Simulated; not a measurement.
# Geometry relaxation, with input and output: Ti (part 1 of 2)

The run: geometry relaxation of Ti (slab, 5 atoms in the cell). Method and program: DFT LDA, scalar-relativistic, plane waves, PAW, PAW set soft_1, no spin polarisation.

The structure derives from an entry of the Crystallography Open Database. The input holds or restrains some coordinates. Figures and captions count atoms from 1; the log counts them from 0 in places.

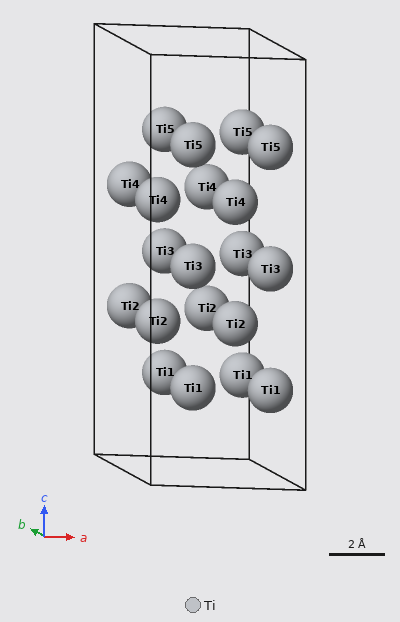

Fig. 1: The structure as given in the input (spheres-only view of the 2 × 2 repeat of the cell, with the vacuum cut short, seen slightly off an axis; atoms are numbered from 1 in the order of the input). An atom can appear more than once, as a periodic image.

**The input**
```yaml
crystal:
  lattice:
    - [2.864115842, 0.0, 0.0]
    - [-1.432057921, 2.4803970786, 0.0]
    - [0.0, 0.0, 23.0707499164]
  atoms:
    - { symbol: Ti, position: [0.6666666667, 0.3333333333, 0.3034144978] }
    - { symbol: Ti, position: [0.3333333333, 0.6666666667, 0.4017072489] }
    - { symbol: Ti, position: [0.6666666667, 0.3333333333, 0.5] }
    - { symbol: Ti, position: [0.3333333333, 0.6666666667, 0.5982927511] }
    - { symbol: Ti, position: [0.6666666667, 0.3333333333, 0.6965855022] }
basis:
  ecutwfc: 420
kpoints:
  mp_grid: { grid: [12, 12, 1] }
hamiltonian:
  xc: lda
  pseudopotentials: { kind: paw, paw: { folder: soft_1 } }
scf:
  occupations: { method: gaussian, width: 0.1 }
output:
  forces: true
  eigenvalues: true
  write_density: true
  write_potential: true
  elf: true
  volumetric_format: npy
relax:
  adjacent_minimum: "off"
  f_tol: 0.03
  max_steps: 50
  constraints: [{ sites: [0, 1] }]
efield:
  axis: 3
  dipole_correction: true
  ramp_width: 0.04
```

Command:
```bash
dft run input.yaml --threads 1 --pin off --max-ram 3072MiB --backend cpu --events-out ev --progress --plain --runs-dir out
```

**The program's output**
```
Warning: [file] the record states the generating functional pbe (its physics header spells it `PBE`), which answers neither for hamiltonian.xc's functional nor for the lda family's — results may be inconsistent (PPs are generated against a specific XC)
Engine: dft, aarch64-unknown-linux-gnu
Pseudopotentials: kind: paw
Pseudopotential: Ti, paw, valence charge 12, recommended cutoff 420 eV (normal), [file]
Functional definition: SPW92
  exchange = slater_x
  correlation = pw_c
Crystal: 5 atoms, lattice volume = 163.898 Å³
Basis set: ecut = 420 eV, 3233 PW (Γ)
Bands: 36, of which v1, the nominal top of the filled ones, is band 30 counted from 1 (29 counted from 0)
Symmetry: 6 space group operations
k-points: 19 of 144 (time reversal used)
Non-local potential: Ti, projectors of the file, l = 0: 3, l = 1: 2, l = 2: 3, l = 3: 1
PAW form: soft (Blöchl's): semilocal exchange-correlation on the pseudo side does not see the compensation charge
PAW frozen core: Ti, regenerated for the run's functional, and the local potential with it (the file was generated under x = pbe(κ = 0.804, μ = 0.2195149727645171), c = pbe(β = 0.06672455060314922))
PAW one-centre angular grid: Ti, 590 points (default); XC on 64 Gauss nodes
Initial density: superposition of atomic densities (neutral atoms: chi_scale 0, normalization atom)
Initial wavefunctions: pseudopotential atomic-orbital guess
Functional: x = slater, c = lda
SCF iter   1: F=—  HF=-12254.102877 eV  |F-HF|=—  |Δ(HF+E_count)|=         —  Δρ=6.92e-2  dr2=1.19e2  ethr=3.10e-3  p=0.000 e·Å  D=1.67e-13 V/Å  ΔV_dip=-0.00 eV  dr2_dipole=7.20e-9  V_vac-E_F(+/−)=8.82/8.82 eV  ⟨swp⟩=9.7  Hψ=3552  notcnv=0
efield: sawtooth ramp at fractional position 0.9800 (placed from the atoms, in the widest stretch of the axis that holds none; the zero of the levels goes with the place), width 0.0400; the density the first Hamiltonian is built on has a dipole p = 0.000 e·Å; the dipole correction subtracts the counter field D = 1.67e-13 V/Å, which shifts the + side's vacuum level by -0.00 eV against the − side's; the planar-averaged density in the ramp window peaks in size at 4.3e-7 e/Å³
preconditioner: auto → LDOS  [metal: Δε(μ)=0.010 eV  Ē_g=2.780 eV  σ=0.100 eV  W_gap=0.06  n_scr=16 (ndim 8)  ℏωp=13.0 eV  f_vac=0.425  D(μ)=7.87/eV (n_scr^D=86)  β→1.0]
SCF iter   2: F=—  HF=-12255.488609 eV  |F-HF|=—  |Δ(HF+E_count)|=    1.39e0  Δρ=8.15e-2  dr2=1.80e2  ethr=3.10e-3  p=0.000 e·Å  D=1.80e-4 V/Å  ΔV_dip=-0.00 eV  dr2_dipole=4.06e-5  V_vac-E_F(+/−)=0.84/0.84 eV  ⟨swp⟩=7.5  Hψ=2822  notcnv=0  defer=7
SCF iter   3: F=—  HF=-12249.717400 eV  |F-HF|=—  |Δ(HF+E_count)|=    5.77e0  Δρ=2.16e-2  dr2=1.04e1  ethr=3.10e-3  p=0.000 e·Å  D=7.12e-5 V/Å  ΔV_dip=-0.00 eV  dr2_dipole=7.76e-6  V_vac-E_F(+/−)=4.38/4.39 eV  ⟨swp⟩=5.5  Hψ=2007  notcnv=0  defer=13
SCF iter   4: F=—  HF=-12249.476675 eV  |F-HF|=—  |Δ(HF+E_count)|=   2.41e-1  Δρ=5.08e-3  dr2=3.38e-1  ethr=3.10e-3  p=0.000 e·Å  D=1.04e-5 V/Å  ΔV_dip=-0.00 eV  dr2_dipole=1.48e-6  V_vac-E_F(+/−)=5.08/5.08 eV  ⟨swp⟩=4.3  Hψ=1267  notcnv=0  defer=11
SCF iter   5: F=—  HF=-12249.465684 eV  |F-HF|=—  |Δ(HF+E_count)|=   1.10e-2  Δρ=2.18e-3  dr2=2.22e-2  ethr=5.63e-4  p=0.000 e·Å  D=4.46e-5 V/Å  ΔV_dip=-0.00 eV  dr2_dipole=1.60e-6  V_vac-E_F(+/−)=4.80/4.80 eV  ⟨swp⟩=3.0  Hψ=1066  notcnv=0  defer=7
SCF iter   6: F=—  HF=-12249.464185 eV  |F-HF|=—  |Δ(HF+E_count)|=   1.50e-3  Δρ=7.24e-4  dr2=5.22e-3  ethr=3.70e-5  p=0.000 e·Å  D=2.22e-5 V/Å  ΔV_dip=-0.00 eV  dr2_dipole=5.09e-7  V_vac-E_F(+/−)=4.81/4.81 eV  ⟨swp⟩=3.1  Hψ=1132  notcnv=0  defer=7
SCF iter   7: F=—  HF=-12249.464228 eV  |F-HF|=—  |Δ(HF+E_count)|=   4.30e-5  Δρ=2.16e-4  dr2=9.24e-5  ethr=8.70e-6  p=0.000 e·Å  D=1.07e-5 V/Å  ΔV_dip=-0.00 eV  dr2_dipole=4.39e-8  V_vac-E_F(+/−)=4.80/4.80 eV  ⟨swp⟩=1.7  Hψ=764  notcnv=0  defer=5
SCF iter   8: F=—  HF=-12249.464245 eV  |F-HF|=—  |Δ(HF+E_count)|=   1.72e-5  Δρ=7.73e-5  dr2=5.33e-5  ethr=3.75e-8  p=0.000 e·Å  D=6.58e-6 V/Å  ΔV_dip=-0.00 eV  dr2_dipole=2.37e-11  V_vac-E_F(+/−)=4.79/4.79 eV  ⟨swp⟩=26.2  Hψ=8616  notcnv=0
SCF iter   9: F=-12249.464237 eV  HF=-12249.464245 eV  |F-HF|=8.48e-6  |Δ(HF+E_count)|=   4.19e-7  Δρ=3.45e-5  dr2=9.89e-6  ethr=3.75e-8  p=0.000 e·Å  D=2.80e-6 V/Å  ΔV_dip=-0.00 eV  dr2_dipole=8.57e-10  V_vac-E_F(+/−)=4.78/4.78 eV  ⟨swp⟩=12.8  Hψ=5817  notcnv=0
SCF 1 converged in 9 iterations: F = -12249.464237 eV  dr2 = 9.89e-6
  greatest PAW one-centre occupation: 0.998 electrons in one spin orbital (limit 2), on the Ti atom at site 0 (counted from 0), in its partial waves of l = 0
relax step   1: F+E_penalty+E_count = -12249.46423682 eV  Δ(F+E_penalty+E_count) = +0.000e0 eV  max|allowed force component| = 7.232e-1 eV/Å  Δτ_max = 0.0000 Å  (9 SCF iters, dr2 threshold 2.25e-5 eV, accepted)
Initial density: handed on by an earlier stage of this run
Initial wavefunctions: those handed on with the density
SCF iter   1: F=—  HF=-12249.689596 eV  |F-HF|=—  |Δ(HF+E_count)|=         —  Δρ=1.80e-2  dr2=5.75e0  ethr=3.10e-3  p=0.000 e·Å  D=3.28e-6 V/Å  ΔV_dip=-0.00 eV  dr2_dipole=1.43e0  V_vac-E_F(+/−)=4.82/4.82 eV  ⟨swp⟩=5.3  Hψ=1835  notcnv=0  defer=4
efield: sawtooth ramp at fractional position 0.9800 (handed on by an earlier solve), width 0.0400; the density the first Hamiltonian is built on has a dipole p = 0.000 e·Å; the dipole correction subtracts the counter field D = 3.28e-6 V/Å, which shifts the + side's vacuum level by -0.00 eV against the − side's; the planar-averaged density in the ramp window peaks in size at 5.9e-6 e/Å³
preconditioner: auto → LDOS  [metal: Δε(μ)=0.039 eV  Ē_g=2.270 eV  σ=0.100 eV  W_gap=0.21  n_scr=16 (ndim 8)  ℏωp=13.0 eV  f_vac=0.442  D(μ)=7.68/eV (n_scr^D=86)  β→1.0]
SCF iter   2: F=—  HF=-12249.557807 eV  |F-HF|=—  |Δ(HF+E_count)|=   1.32e-1  Δρ=1.03e-2  dr2=8.31e-1  ethr=3.10e-3  p=0.016 e·Å  D=1.80e-2 V/Å  ΔV_dip=-0.42 eV  dr2_dipole=1.22e-1  V_vac-E_F(+/−)=4.41/4.83 eV  ⟨swp⟩=2.5  Hψ=1154  notcnv=0  defer=2
SCF iter   3: F=—  HF=-12249.513836 eV  |F-HF|=—  |Δ(HF+E_count)|=   4.40e-2  Δρ=3.00e-3  dr2=8.27e-2  ethr=1.38e-3  p=0.008 e·Å  D=8.53e-3 V/Å  ΔV_dip=-0.20 eV  dr2_dipole=1.89e-2  V_vac-E_F(+/−)=4.61/4.80 eV  ⟨swp⟩=2.3  Hψ=1002  notcnv=0  defer=2
SCF iter   4: F=—  HF=-12249.505929 eV  |F-HF|=—  |Δ(HF+E_count)|=   7.91e-3  Δρ=9.98e-4  dr2=8.53e-3  ethr=1.38e-4  p=0.008 e·Å  D=8.96e-3 V/Å  ΔV_dip=-0.21 eV  dr2_dipole=3.99e-3  V_vac-E_F(+/−)=4.59/4.80 eV  ⟨swp⟩=2.1  Hψ=1105  notcnv=0  defer=2
SCF iter   5: F=—  HF=-12249.505497 eV  |F-HF|=—  |Δ(HF+E_count)|=   4.33e-4  Δρ=3.05e-4  dr2=5.14e-4  ethr=1.42e-5  p=0.008 e·Å  D=8.61e-3 V/Å  ΔV_dip=-0.20 eV  dr2_dipole=7.18e-5  V_vac-E_F(+/−)=4.60/4.80 eV  ⟨swp⟩=2.0  Hψ=888  notcnv=0  defer=2
SCF iter   6: F=—  HF=-12249.505507 eV  |F-HF|=—  |Δ(HF+E_count)|=   1.03e-5  Δρ=1.37e-4  dr2=1.11e-4  ethr=8.57e-7  p=0.008 e·Å  D=8.37e-3 V/Å  ΔV_dip=-0.19 eV  dr2_dipole=2.86e-5  V_vac-E_F(+/−)=4.60/4.80 eV  ⟨swp⟩=2.0  Hψ=952  notcnv=0  defer=2
SCF iter   7: F=-12249.505511 eV  HF=-12249.505521 eV  |F-HF|=1.02e-5  |Δ(HF+E_count)|=   1.45e-5  Δρ=6.20e-5  dr2=1.36e-5  ethr=5.45e-8  p=0.007 e·Å  D=8.17e-3 V/Å  ΔV_dip=-0.19 eV  dr2_dipole=3.22e-6  V_vac-E_F(+/−)=4.61/4.80 eV  ⟨swp⟩=15.6  Hψ=6430  notcnv=0
SCF 2 converged in 7 iterations: F = -12249.505511 eV  dr2 = 1.36e-5
  Residual-converged pass: ⟨swp⟩=1.0  Hψ=760  notcnv=0  max |occ|·‖R‖ = 7.0e-9 eV (tolerance 1.0e-8 eV)  dr2=1.36e-5  dr2_onsite=2.96e-7  max |Δocc| = 6.8e-11
relax step   2: F+E_penalty+E_count = -12249.50551127 eV  Δ(F+E_penalty+E_count) = -4.127e-2 eV  max|allowed force component| = 4.756e-1 eV/Å  Δτ_max = 0.1462 Å  (7 SCF iters, dr2 threshold 3.27e-5 eV, accepted)
iter 1 solved again at ethr=1.55e-3 eV; its pass at ethr=3.10e-3 eV (dr2=9.29e-1 eV) is discarded
SCF iter   1: F=—  HF=-12249.553412 eV  |F-HF|=—  |Δ(HF+E_count)|=         —  Δρ=7.74e-3  dr2=8.40e-1  ethr=1.55e-3  p=0.007 e·Å  D=8.17e-3 V/Å  ΔV_dip=-0.19 eV  dr2_dipole=3.11e-2  V_vac-E_F(+/−)=4.60/4.78 eV  ⟨swp⟩=1.2  Hψ=2140  notcnv=0  defer=5
efield: sawtooth ramp at fractional position 0.9800 (handed on by an earlier solve), width 0.0400; the density the first Hamiltonian is built on has a dipole p = 0.007 e·Å; the dipole correction subtracts the counter field D = 8.17e-3 V/Å, which shifts the + side's vacuum level by -0.19 eV against the − side's; the planar-averaged density in the ramp window peaks in size at 6.2e-6 e/Å³
preconditioner: auto → LDOS  [metal: Δε(μ)=0.006 eV  Ē_g=2.256 eV  σ=0.100 eV  W_gap=0.03  n_scr=16 (ndim 8)  ℏωp=13.0 eV  f_vac=0.438  D(μ)=8.67/eV (n_scr^D=100)  β→1.0]
SCF iter   2: F=—  HF=-12249.526742 eV  |F-HF|=—  |Δ(HF+E_count)|=   2.67e-2  Δρ=2.87e-3  dr2=4.73e-2  ethr=1.40e-3  p=0.002 e·Å  D=2.15e-3 V/Å  ΔV_dip=-0.05 eV  dr2_dipole=8.72e-3  V_vac-E_F(+/−)=4.74/4.79 eV  ⟨swp⟩=2.8  Hψ=1001  notcnv=0  defer=5
SCF iter   3: F=—  HF=-12249.524674 eV  |F-HF|=—  |Δ(HF+E_count)|=   2.07e-3  Δρ=1.06e-3  dr2=8.58e-3  ethr=7.89e-5  p=0.005 e·Å  D=5.83e-3 V/Å  ΔV_dip=-0.13 eV  dr2_dipole=8.63e-7  V_vac-E_F(+/−)=4.66/4.80 eV  ⟨swp⟩=2.4  Hψ=1108  notcnv=0  defer=5
SCF iter   4: F=—  HF=-12249.523841 eV  |F-HF|=—  |Δ(HF+E_count)|=   8.33e-4  Δρ=2.96e-4  dr2=3.51e-4  ethr=1.43e-5  p=0.005 e·Å  D=5.54e-3 V/Å  ΔV_dip=-0.13 eV  dr2_dipole=5.52e-5  V_vac-E_F(+/−)=4.67/4.80 eV  ⟨swp⟩=2.2  Hψ=951  notcnv=0  defer=6
SCF iter   5: F=—  HF=-12249.523822 eV  |F-HF|=—  |Δ(HF+E_count)|=   1.88e-5  Δρ=1.34e-4  dr2=9.32e-5  ethr=5.85e-7  p=0.005 e·Å  D=5.62e-3 V/Å  ΔV_dip=-0.13 eV  dr2_dipole=4.72e-5  V_vac-E_F(+/−)=4.67/4.80 eV  ⟨swp⟩=2.4  Hψ=1125  notcnv=0  defer=6
SCF iter   6: F=—  HF=-12249.523834 eV  |F-HF|=—  |Δ(HF+E_count)|=   1.18e-5  Δρ=7.05e-5  dr2=1.91e-5  ethr=1.55e-7  p=0.005 e·Å  D=5.77e-3 V/Å  ΔV_dip=-0.13 eV  dr2_dipole=4.09e-6  V_vac-E_F(+/−)=4.67/4.80 eV  ⟨swp⟩=1.6  Hψ=737  notcnv=0  defer=6
SCF iter   7: F=-12249.523835 eV  HF=-12249.523835 eV  |F-HF|=5.15e-7  |Δ(HF+E_count)|=   1.19e-6  Δρ=1.43e-5  dr2=8.28e-7  ethr=2.36e-8  p=0.005 e·Å  D=5.87e-3 V/Å  ΔV_dip=-0.14 eV  dr2_dipole=2.91e-8  V_vac-E_F(+/−)=4.67/4.80 eV  ⟨swp⟩=18.5  Hψ=6902  notcnv=0
SCF 3 converged in 7 iterations: F = -12249.523835 eV  dr2 = 8.28e-7
relax step   3: F+E_penalty+E_count = -12249.52383485 eV  Δ(F+E_penalty+E_count) = -1.832e-2 eV  max|allowed force component| = 3.981e-2 eV/Å  Δτ_max = 0.0657 Å  (7 SCF iters, dr2 threshold 1.41e-5 eV, accepted)
SCF iter   1: F=—  HF=-12249.524116 eV  |F-HF|=—  |Δ(HF+E_count)|=         —  Δρ=6.27e-4  dr2=6.89e-3  ethr=7.65e-5  p=0.005 e·Å  D=5.87e-3 V/Å  ΔV_dip=-0.14 eV  dr2_dipole=1.65e-3  V_vac-E_F(+/−)=4.67/4.80 eV  ⟨swp⟩=1.0  Hψ=988  notcnv=0
efield: sawtooth ramp at fractional position 0.9800 (handed on by an earlier solve), width 0.0400; the density the first Hamiltonian is built on has a dipole p = 0.005 e·Å; the dipole correction subtracts the counter field D = 5.87e-3 V/Å, which shifts the + side's vacuum level by -0.14 eV against the − side's; the planar-averaged density in the ramp window peaks in size at 5.8e-6 e/Å³
preconditioner: auto → LDOS  [metal: Δε(μ)=0.026 eV  Ē_g=2.264 eV  σ=0.100 eV  W_gap=0.15  n_scr=16 (ndim 8)  ℏωp=13.0 eV  f_vac=0.438  D(μ)=8.36/eV (n_scr^D=100)  β→1.0]
SCF iter   2: F=—  HF=-12249.523966 eV  |F-HF|=—  |Δ(HF+E_count)|=   1.50e-4  Δρ=2.51e-4  dr2=3.14e-4  ethr=1.15e-5  p=0.005 e·Å  D=5.62e-3 V/Å  ΔV_dip=-0.13 eV  dr2_dipole=6.36e-7  V_vac-E_F(+/−)=4.67/4.80 eV  ⟨swp⟩=1.0  Hψ=836  notcnv=0
SCF iter   3: F=—  HF=-12249.523944 eV  |F-HF|=—  |Δ(HF+E_count)|=   2.20e-5  Δρ=1.03e-4  dr2=8.95e-5  ethr=5.24e-7  p=0.005 e·Å  D=5.66e-3 V/Å  ΔV_dip=-0.13 eV  dr2_dipole=5.72e-6  V_vac-E_F(+/−)=4.67/4.80 eV  ⟨swp⟩=2.5  Hψ=1232  notcnv=0
SCF iter   4: F=—  HF=-12249.523940 eV  |F-HF|=—  |Δ(HF+E_count)|=   3.49e-6  Δρ=2.44e-5  dr2=6.07e-6  ethr=1.49e-7  p=0.005 e·Å  D=5.57e-3 V/Å  ΔV_dip=-0.13 eV  dr2_dipole=1.77e-6  V_vac-E_F(+/−)=4.67/4.80 eV  ⟨swp⟩=2.3  Hψ=918  notcnv=0
SCF iter   5: F=—  HF=-12249.523941 eV  |F-HF|=—  |Δ(HF+E_count)|=   5.40e-8  Δρ=5.77e-6  dr2=2.11e-7  ethr=1.01e-8  p=0.005 e·Å  D=5.53e-3 V/Å  ΔV_dip=-0.13 eV  dr2_dipole=3.27e-9  V_vac-E_F(+/−)=4.67/4.80 eV  ⟨swp⟩=1.9  Hψ=786  notcnv=0
SCF iter   6: F=-12249.523941 eV  HF=-12249.523941 eV  |F-HF|=1.23e-8  |Δ(HF+E_count)|=   2.09e-8  Δρ=2.22e-6  dr2=2.25e-8  ethr=1.67e-10  p=0.005 e·Å  D=5.51e-3 V/Å  ΔV_dip=-0.13 eV  dr2_dipole=1.65e-9  V_vac-E_F(+/−)=4.67/4.80 eV  ⟨swp⟩=13.8  Hψ=5146  notcnv=0
SCF 4 converged in 6 iterations: F = -12249.523941 eV  dr2 = 2.25e-8
relax step   4: F+E_penalty+E_count = -12249.52394052 eV  Δ(F+E_penalty+E_count) = -1.057e-4 eV  max|allowed force component| = 4.514e-3 eV/Å  Δτ_max = 0.0050 Å  (6 SCF iters, accepted)
```

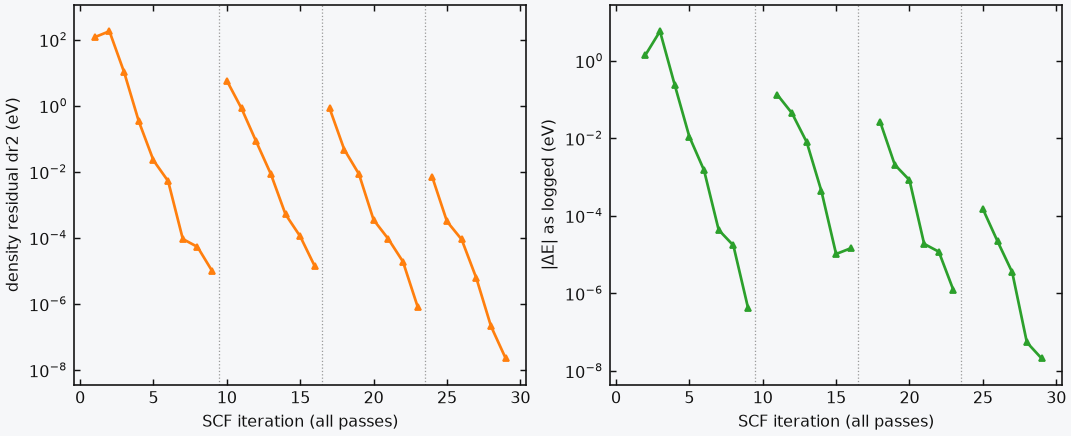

Fig. 2: Convergence of the self-consistent field: density residual dr2 and size of the energy change against the SCF iteration. The dotted lines part the SCF passes of the relaxation: geometry steps, rejected trials and re-solves on a re-selected basis. The passes take 9, 7, 7 and 6 iterations.

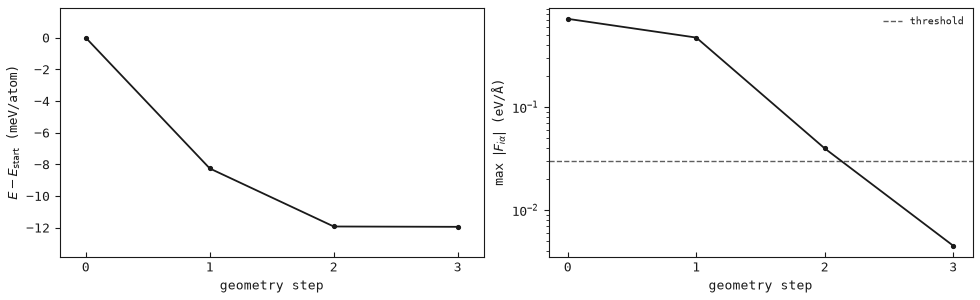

Fig. 3: Progress of the restrained relaxation, step by step (the first geometry is step 0 here and step 1 in the log).

Run time: a run of the LDA relaxation behind this (5 atoms in its input) needed 28 s on one thread of Intel Xeon 6975P-C (Granite Rapids), with a peak memory of 0.45 GiB. The host was shared, and the program was a development build.
